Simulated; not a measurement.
# Run report: ZnSe, geometry relaxation

- system: ZnSe (F-43m, 2 atoms in the cell)
- method: DFT, PBE, plane waves, PAW, no spin polarisation

The structure derives from an entry of the Crystallography Open Database.

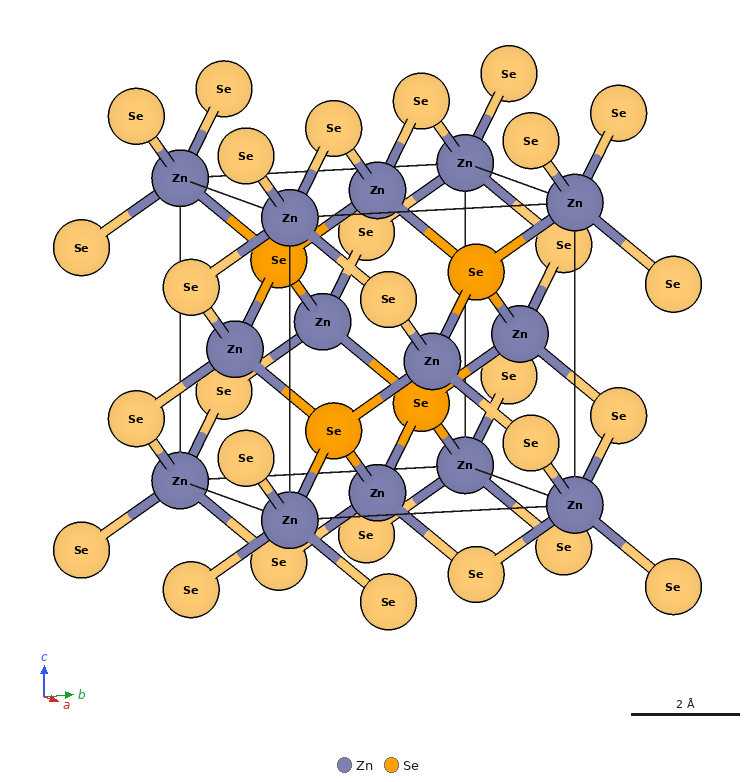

*The structure as given in the input (ball-and-stick view of the cell 4 times as large as that of the calculation, set on its symmetry axes, seen slightly off an axis; neighbours outside the cell are drawn fainter). An atom can appear more than once, as a periodic image.*

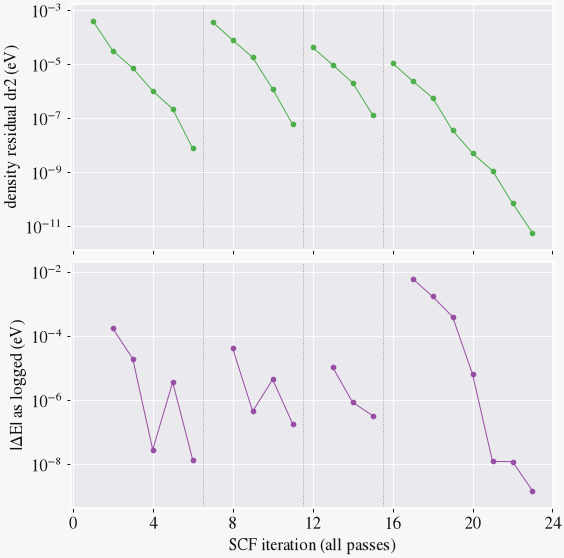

*Convergence of the self-consistent field: density residual dr2 and size of the energy change against the SCF iteration. The dotted lines part the SCF passes of the relaxation: geometry steps, rejected trials and re-solves on a re-selected basis.*

The passes take 6, 5, 4 and 8 iterations.

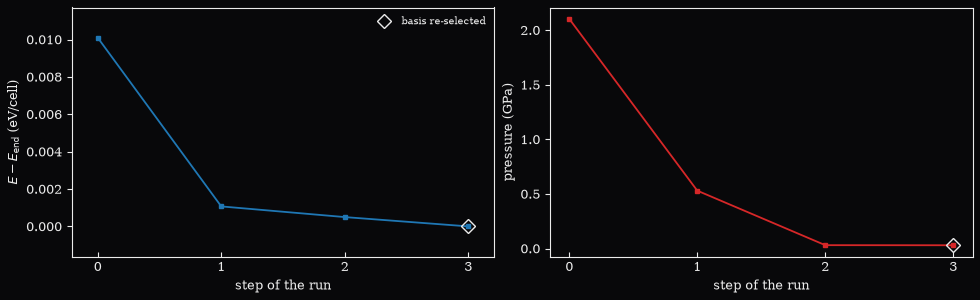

*Progress of the relaxation, step by step (the first geometry is step 0 here and step 1 in the log).*

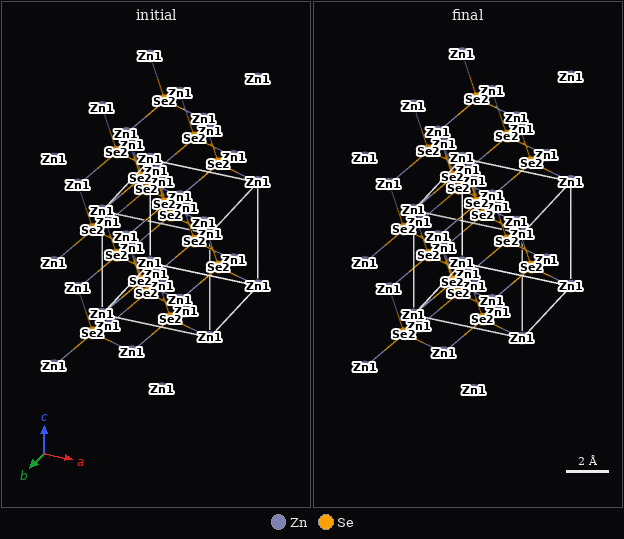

*Before (left) and after (right) the relaxation, at one scale (ball-and-stick view of the cell 4 times as large as that of the calculation, set on its symmetry axes, repeated 1 × 2 × 2, seen at an oblique angle).*

The atoms keep their places relative to the cell (all moves are under 0.005 Å). The drawn cell changes as follows: a = b = c 5.668 → 5.732 Å (+1.1 %); the volume changes by +3.4 %. Among the contacts that change: Zn1–Se2 2.454 → 2.482 Å. The space group stays F-43m (No. 216). The energy falls by 9.6 meV per cell of the calculation in 2 geometry steps. All forces vanish by symmetry, so only the cell relaxes. The pressure goes from 2.10 to 0.03 GPa. A last SCF at the same geometry on a re-selected plane-wave basis shifts the energy by −0.5 meV per cell of the calculation. (Atoms are counted from 1 in the order of the input.)

The input that produced these results follows, with the program's output.

### Input file
```yaml
crystal:
  lattice:
    - [0.0, 2.8338, 2.8338]
    - [2.8338, 0.0, 2.8338]
    - [2.8338, 2.8338, 0.0]
  atoms:
    - { symbol: Zn, position: [0.0, 0.0, 0.0] }
    - { symbol: Se, position: [0.25, 0.25, 0.25] }
basis:
  ecutwfc: 420
kpoints:
  mp_grid: { grid: [8, 8, 8] }
hamiltonian:
  xc: pbe
scf:
  occupations: { method: gaussian, width: 0.02 }
  mixing: { preconditioner: none }
  lower_state_search: full
output:
  forces: true
  eigenvalues: true
  stress: true
relax:
  adjacent_minimum: "off"
  f_tol: 0.005
  max_steps: 80
  cell: { stress_tol: 0.05 }
```

Launch command:
```bash
dft run input.yaml --threads 4 --pin off --max-ram 11264MiB --backend cpu --events-out ev --progress --plain --runs-dir out
```

### The program's output
```
the run goes by scf.lower_state_search full: where its kind and settings allow, a search for a lower-energy state can add stability tests and further SCF calculations, which can take many times as long as the SCF (see the manual's entry of the key); standard usually adds fewer, off none
Engine: dft, x86_64-unknown-linux-gnu
Pseudopotentials: kind: paw
Pseudopotential: Zn, paw, valence charge 12, recommended cutoff 420 eV (normal), Zn.paw
Pseudopotential: Se, paw, valence charge 16, recommended cutoff 420 eV (normal), Se.paw
Functional definition: PBE
  parameter kappa = 0.804
  parameter beta = 0.06672455060314922
  exchange = pbe_x(kappa = kappa, mu = beta*pi^2/3)
  correlation = pbe_c(beta = beta)
Crystal: 2 atoms, lattice volume = 45.513 Å³
Basis set: ecut = 420 eV, 893 PW (Γ), exchange–correlation on 54×54×54 points (8 copies of the dense FFT grid, shifted against one another)
Bands: 18, of which v1, the nominal top of the filled ones, is band 14 counted from 1 (13 counted from 0)
Symmetry: 24 space group operations
Space group: F-43m (ITA 216), of the structure as read, at distance tolerance 3.6e-5 Å
k-points: 29 of 512 (time reversal used)
Non-local potential: Zn, projectors of the file, l = 0: 2, l = 1: 2, l = 2: 3, l = 3: 1
Non-local potential: Se, projectors of the file, l = 0: 2, l = 1: 2, l = 2: 3, l = 3: 1
PAW form: soft (Blöchl's): semilocal exchange-correlation on the pseudo side does not see the compensation charge
PAW one-centre angular grid: Zn, 590 points (default); XC on 64 Gauss nodes
PAW one-centre angular grid: Se, 590 points (default); XC on 64 Gauss nodes
Initial density: superposition of atomic densities (neutral atoms: chi_scale 0, normalization atom), corrected by the library's trained network
Initial wavefunctions: pseudopotential atomic-orbital guess
Functional: x = pbe(κ = 0.804, μ = 0.2195149727645171), c = pbe(β = 0.06672455060314922)
SCF iter   1: F=—  HF=-8789.526412 eV  |F-HF|=—  |Δ(HF+E_count)|=         —  Δρ=7.91e-4  dr2=4.16e-4  ethr=1.77e-3  ⟨swp⟩=5.9  Hψ=2663  notcnv=0
SCF iter   2: F=—  HF=-8789.526240 eV  |F-HF|=—  |Δ(HF+E_count)|=   1.72e-4  Δρ=3.62e-4  dr2=3.23e-5  ethr=1.49e-6  ⟨swp⟩=2.1  Hψ=1249  notcnv=0
SCF iter   3: F=—  HF=-8789.526260 eV  |F-HF|=—  |Δ(HF+E_count)|=   1.97e-5  Δρ=1.73e-4  dr2=7.26e-6  ethr=1.15e-7  ⟨swp⟩=2.0  Hψ=837  notcnv=0
SCF iter   4: F=—  HF=-8789.526260 eV  |F-HF|=—  |Δ(HF+E_count)|=   2.88e-8  Δρ=7.74e-5  dr2=1.04e-6  ethr=2.59e-8  ⟨swp⟩=2.0  Hψ=754  notcnv=0
SCF iter   5: F=—  HF=-8789.526263 eV  |F-HF|=—  |Δ(HF+E_count)|=   3.61e-6  Δρ=1.79e-5  dr2=2.25e-7  ethr=3.72e-9  ⟨swp⟩=2.0  Hψ=928  notcnv=0
SCF iter   6: F=-8789.526263 eV  HF=-8789.526263 eV  |F-HF|=4.67e-9  |Δ(HF+E_count)|=   1.40e-8  Δρ=4.34e-6  dr2=7.73e-9  ethr=3.57e-10  ⟨swp⟩=5.7  Hψ=2448  notcnv=0
SCF 1 converged in 6 iterations: F = -8789.526263 eV  dr2 = 7.73e-9
  greatest PAW one-centre occupation: 1.000 electrons in one spin orbital (limit 2), on the Se atom at site 1 (counted from 0), in its partial waves of l = 2
relax step   1: F+E_penalty+E_count = -8789.52626344 eV  Δ(F+E_penalty+E_count) = +0.000e0 eV  max|allowed force component| = 1.573e-16 eV/Å  Δτ_max = 0.0000 Å  P = +2.104 GPa  Ω = 45.513 Å³  (6 SCF iters, dr2 threshold 1.00e-7 eV, accepted)
Crystal: 2 atoms, lattice volume = 46.674 Å³
Basis set: ecut = 420 eV, 941 PW (Γ), exchange–correlation on 54×54×54 points (8 copies of the dense FFT grid, shifted against one another)
Initial density: handed on by an earlier stage of this run
Initial wavefunctions: those handed on with the density
iter 1 solved again at ethr=1.25e-6 eV; its pass at ethr=3.10e-3 eV (dr2=3.51e-4 eV) is discarded
SCF iter   1: F=—  HF=-8789.535336 eV  |F-HF|=—  |Δ(HF+E_count)|=         —  Δρ=7.92e-4  dr2=3.65e-4  ethr=1.25e-6  ⟨swp⟩=2.1  Hψ=3251  notcnv=0
SCF iter   2: F=—  HF=-8789.535295 eV  |F-HF|=—  |Δ(HF+E_count)|=   4.15e-5  Δρ=5.37e-4  dr2=7.95e-5  ethr=1.25e-6  ⟨swp⟩=2.0  Hψ=782  notcnv=0
SCF iter   3: F=—  HF=-8789.535295 eV  |F-HF|=—  |Δ(HF+E_count)|=   4.51e-7  Δρ=1.85e-4  dr2=1.80e-5  ethr=2.84e-7  ⟨swp⟩=2.0  Hψ=754  notcnv=0
SCF iter   4: F=—  HF=-8789.535291 eV  |F-HF|=—  |Δ(HF+E_count)|=   4.43e-6  Δρ=7.15e-5  dr2=1.23e-6  ethr=6.42e-8  ⟨swp⟩=2.0  Hψ=763  notcnv=0
SCF iter   5: F=-8789.535291 eV  HF=-8789.535291 eV  |F-HF|=1.71e-8  |Δ(HF+E_count)|=   1.84e-7  Δρ=1.02e-5  dr2=5.95e-8  ethr=7.14e-10  ⟨swp⟩=5.7  Hψ=2411  notcnv=0
SCF 2 converged in 5 iterations: F = -8789.535291 eV  dr2 = 5.95e-8
relax step   2: F+E_penalty+E_count = -8789.53529076 eV  Δ(F+E_penalty+E_count) = -9.027e-3 eV  max|allowed force component| = 5.320e-17 eV/Å  Δτ_max = 0.0000 Å  P = +0.530 GPa  Ω = 46.674 Å³  energy of the carried Pulay correction = -3.847e-4 eV  (5 SCF iters, dr2 threshold 2.00e-7 eV, accepted)
Crystal: 2 atoms, lattice volume = 47.078 Å³
iter 1 solved again at ethr=1.81e-7 eV; its pass at ethr=3.10e-3 eV (dr2=5.07e-5 eV) is discarded
SCF iter   1: F=—  HF=-8789.535872 eV  |F-HF|=—  |Δ(HF+E_count)|=         —  Δρ=2.65e-4  dr2=4.25e-5  ethr=1.81e-7  ⟨swp⟩=2.2  Hψ=3136  notcnv=0
SCF iter   2: F=—  HF=-8789.535862 eV  |F-HF|=—  |Δ(HF+E_count)|=   1.07e-5  Δρ=1.88e-4  dr2=9.61e-6  ethr=1.52e-7  ⟨swp⟩=2.0  Hψ=745  notcnv=0
SCF iter   3: F=—  HF=-8789.535863 eV  |F-HF|=—  |Δ(HF+E_count)|=   8.60e-7  Δρ=6.20e-5  dr2=2.09e-6  ethr=3.43e-8  ⟨swp⟩=2.0  Hψ=754  notcnv=0
SCF iter   4: F=-8789.535862 eV  HF=-8789.535862 eV  |F-HF|=3.17e-8  |Δ(HF+E_count)|=   3.32e-7  Δρ=2.36e-5  dr2=1.35e-7  ethr=7.14e-10  ⟨swp⟩=3.4  Hψ=2230  notcnv=0
SCF 3 converged in 4 iterations: F = -8789.535862 eV  dr2 = 1.35e-7
relax step   3: F+E_penalty+E_count = -8789.53586214 eV  Δ(F+E_penalty+E_count) = -5.714e-4 eV  max|allowed force component| = 2.313e-17 eV/Å  Δτ_max = 0.0000 Å  P = +0.031 GPa  Ω = 47.078 Å³  energy of the carried Pulay correction = -5.165e-4 eV  (4 SCF iters, dr2 threshold 2.00e-7 eV, accepted)
Basis set: ecut = 420 eV, 941 PW (Γ), exchange–correlation on 60×60×60 points (8 copies of the dense FFT grid, shifted against one another)
Initial wavefunctions: pseudopotential atomic-orbital guess (no wavefunctions were taken with the density)
iter 1 solved again at ethr=1.16e-7 eV; its pass at ethr=3.10e-3 eV (dr2=3.24e-5 eV) is discarded
SCF iter   1: F=—  HF=-8789.528135 eV  |F-HF|=—  |Δ(HF+E_count)|=         —  Δρ=7.56e-4  dr2=1.10e-5  ethr=1.16e-7  ⟨swp⟩=2.8  Hψ=3835  notcnv=0
SCF iter   2: F=—  HF=-8789.534253 eV  |F-HF|=—  |Δ(HF+E_count)|=   6.12e-3  Δρ=3.77e-4  dr2=2.44e-6  ethr=3.91e-8  ⟨swp⟩=2.0  Hψ=877  notcnv=0
SCF iter   3: F=—  HF=-8789.535954 eV  |F-HF|=—  |Δ(HF+E_count)|=   1.70e-3  Δρ=1.67e-4  dr2=5.80e-7  ethr=8.73e-9  ⟨swp⟩=2.0  Hψ=807  notcnv=0
SCF iter   4: F=—  HF=-8789.536354 eV  |F-HF|=—  |Δ(HF+E_count)|=   4.00e-4  Δρ=2.20e-5  dr2=3.61e-8  ethr=2.07e-9  ⟨swp⟩=2.0  Hψ=781  notcnv=0
SCF iter   5: F=—  HF=-8789.536360 eV  |F-HF|=—  |Δ(HF+E_count)|=   6.46e-6  Δρ=4.13e-6  dr2=5.11e-9  ethr=1.29e-10  ⟨swp⟩=2.0  Hψ=923  notcnv=0
SCF iter   6: F=—  HF=-8789.536360 eV  |F-HF|=—  |Δ(HF+E_count)|=   1.24e-8  Δρ=2.13e-6  dr2=1.16e-9  ethr=1.82e-11  ⟨swp⟩=2.0  Hψ=754  notcnv=0
SCF iter   7: F=—  HF=-8789.536360 eV  |F-HF|=—  |Δ(HF+E_count)|=   1.22e-8  Δρ=5.74e-7  dr2=7.24e-11  ethr=4.13e-12  ⟨swp⟩=2.0  Hψ=731  notcnv=0
SCF iter   8: F=-8789.536360 eV  HF=-8789.536360 eV  |F-HF|=3.09e-11  |Δ(HF+E_count)|=   1.51e-9  Δρ=9.39e-8  dr2=5.82e-12  ethr=1.00e-12  ⟨swp⟩=5.6  Hψ=2282  notcnv=0
SCF 4 converged in 8 iterations: F = -8789.536360 eV  dr2 = 5.82e-12
relax step   4: F+E_penalty+E_count = -8789.53635999 eV  Δ(F+E_penalty+E_count) = -4.978e-4 eV  max|allowed force component| = 2.429e-17 eV/Å  Δτ_max = 0.0000 Å  P = +0.030 GPa  Ω = 47.078 Å³  stress off target by 3.00e-2 GPa  SCF on the basis re-selected at this cell (its energy is not comparable with the rows above)  (8 SCF iters)
basis re-selected at this cell: Δ(F+E_penalty+E_count) = -4.978e-4 eV, ΔP = -0.001 GPa vs the last step (what re-selecting the basis moved, of the pressure what is left beyond the Pulay correction that the steps carried, after the strain that the cell walked since its last selection, with what the two solves' SCF thresholds leave and, on support functions, any second-order correction that the steps lacked; it is no measure of the basis error at this ecutwfc). The dense FFT grid was sized anew with the basis: this SCF ran on 30×30×30 points, the steps before it on 27×27×27, so part of this shift can come from that change (see relax.cell in the input reference). This SCF's stress stands 3.00e-2 GPa from its target on what of the cell is left free (relax.cell.stress_tol is 5.00e-2 GPa) and its largest allowed force component is 2.43e-17 eV/Å (relax.f_tol is 5.00e-3 eV/Å): within both
SCF converged after 8 iterations
Free energy (F): -8789.536360 eV
Harris-Foulkes:  -8789.536360 eV  (|F-HF|=3.09e-11)
Internal energy: -8789.536360 eV  (E = F + TS)
E sigma→0 (E₀):  -8789.536360 eV
Fermi energy:    6.900760 eV
--- Per-component energies (eV) ---
  E_band       = -391.603763
  E_kinetic    = 249.346964
  E_local      = -4441.555068  (includes V_loc(G=0)·N_el)
  E_nonlocal   = 18.688599
  E_hartree    = 2055.232409
  E_xc         = -241.034876
  E_vxc        = -149.662735  (∫ρ·V_xc dr)
  E_paw        = -3739.765897  (= ΣΔE_a)
  E_vpaw       = -178.885478  (= ΣTr[D̂ρ^β])
  E_aug_tail   = -0.000935  (compensation charges beyond the density's cutoff)
  E_ewald      = -2690.447556
  E_smearing   = -0.000000  (= −TS)
  E_closure    = -0.000000  (closes the sum)
  Σ components = -8789.536360   (vs F -8789.536360, Δ=0.00e0)
--- Forces (eV/Å), atoms counted from 1 ---
  atom   1  Zn    -0.00000000    -0.00000000    -0.00000000
  atom   2  Se     0.00000000     0.00000000     0.00000000
  max |Σ_I F_I| component: 2.54e-17 eV/Å
--- Stress (GPa, compression-positive) ---
        0.029986       0.000000      -0.000000
        0.000000       0.029986       0.000000
       -0.000000       0.000000       0.029986
  P = ⅓ Tr σ = 0.0300 GPa (0.300 kbar)
--- Band table (eV; the first three rows and the last of 29) ---
  k-point 0: bands = ["-40.4593", "-40.4593", "-40.4593", "-40.4555", "-40.4555", "-6.7274", "-0.0999", "-0.0999", "-0.0999", "0.2410", "0.2410", "6.3234", "6.3234", "6.3234", "7.4778", "12.1425", "12.1425", "12.1425"]
  k-point 1: bands = ["-40.4593", "-40.4593", "-40.4593", "-40.4555", "-40.4555", "-6.6332", "-0.0911", "-0.0853", "-0.0853", "0.2398", "0.2398", "5.0278", "6.1808", "6.1808", "8.4725", "12.0587", "12.3849", "12.3849"]
  k-point 2: bands = ["-40.4593", "-40.4593", "-40.4593", "-40.4555", "-40.4555", "-6.3896", "-0.0530", "-0.0530", "-0.0329", "0.2413", "0.2413", "3.3642", "5.8746", "5.8746", "8.9823", "12.7525", "12.7525", "12.7935"]
  k-point 28: bands = ["-40.4593", "-40.4592", "-40.4590", "-40.4555", "-40.4554", "-5.7425", "0.0150", "0.0901", "0.2134", "0.2151", "0.5148", "1.8029", "3.6992", "3.8168", "11.7189", "11.8067", "13.2172", "14.0397"]
--- Relaxed structure (3 steps of the walk, 3 accepted, 1 SCFs on fresh bases) ---
  F+E_penalty+E_count = -8789.53635999 eV   max|allowed force component| = 2.429e-17 eV/Å   (the final SCF, on the basis selected at the relaxed cell)
  cell:  # Å, volume = 47.0785 Å³
    - [-1.668734340773306e-33, 2.865920139190446, 2.865920139190446]
    - [2.865920139190446, 2.0508872432404747e-33, 2.865920139190446]
    - [2.865920139190446, 2.865920139190446, 2.3948248554609275e-33]
  atoms:
    - { symbol: Zn, position: [-5.833474024039723e-34, 4.247675260223099e-34, 7.079458767038499e-34] }
    - { symbol: Se, position: [0.24999999999999997, 0.24999999999999997, 0.24999999999999997] }
```

### Trajectory as extended XYZ (Å, eV, eV/Å), 4 frames, from step=1 to step=4
```
2
Lattice="0.0000 2.8338 2.8338 2.8338 0.0000 2.8338 2.8338 2.8338 0.0000" Properties=species:S:1:pos:R:3:forces:R:3 step=1 energy=-8789.52626 pressure_GPa=2.10
Zn    0.0000    0.0000    0.0000    0.0000   0.0000   0.0000
Se    1.4169    1.4169    1.4169    0.0000   0.0000   0.0000
2
Lattice="0.0000 2.8577 2.8577 2.8577 0.0000 2.8577 2.8577 2.8577 0.0000" Properties=species:S:1:pos:R:3:forces:R:3 step=2 energy=-8789.53529 pressure_GPa=0.53
Zn    0.0000    0.0000    0.0000    0.0000   0.0000   0.0000
Se    1.4288    1.4288    1.4288    0.0000   0.0000   0.0000
2
Lattice="0.0000 2.8659 2.8659 2.8659 0.0000 2.8659 2.8659 2.8659 0.0000" Properties=species:S:1:pos:R:3:forces:R:3 step=3 energy=-8789.53586 pressure_GPa=0.03
Zn    0.0000    0.0000    0.0000    0.0000   0.0000   0.0000
Se    1.4330    1.4330    1.4330    0.0000   0.0000   0.0000
2
Lattice="0.0000 2.8659 2.8659 2.8659 0.0000 2.8659 2.8659 2.8659 0.0000" Properties=species:S:1:pos:R:3:forces:R:3 step=4 energy=-8789.53636 pressure_GPa=0.03
Zn    0.0000    0.0000    0.0000    0.0000   0.0000   0.0000
Se    1.4330    1.4330    1.4330    0.0000   0.0000   0.0000
```

### Key numbers

- outcome: converged
- space group (tolerance 0.01 Å): F-43m (216)
- electrons treated: 28
- free energy: −8789.5364 eV
- Fermi energy: 6.901 eV
- gap on the k-point mesh: 1.15 eV
- pressure: 0.03 GPa
- final volume: 47.08 Å³
- largest force (length of the vector) at the end: under 0.001 eV/Å
- final cell: a = 4.053 Å, b = 4.053 Å, c = 4.053 Å, α = 60.00°, β = 60.00°, γ = 60.00°
- hardware: 4 threads of AMD EPYC (Zen 3), 32 GiB of memory available, shared host
- wall time: 5.2 s (CPU time 17 s)
- peak memory: 0.39 GiB

### Remarks

Settings noted for this run: scf.mixing.preconditioner set to none; scf.lower_state_search set to full. The program warns: no lower state was ruled out.
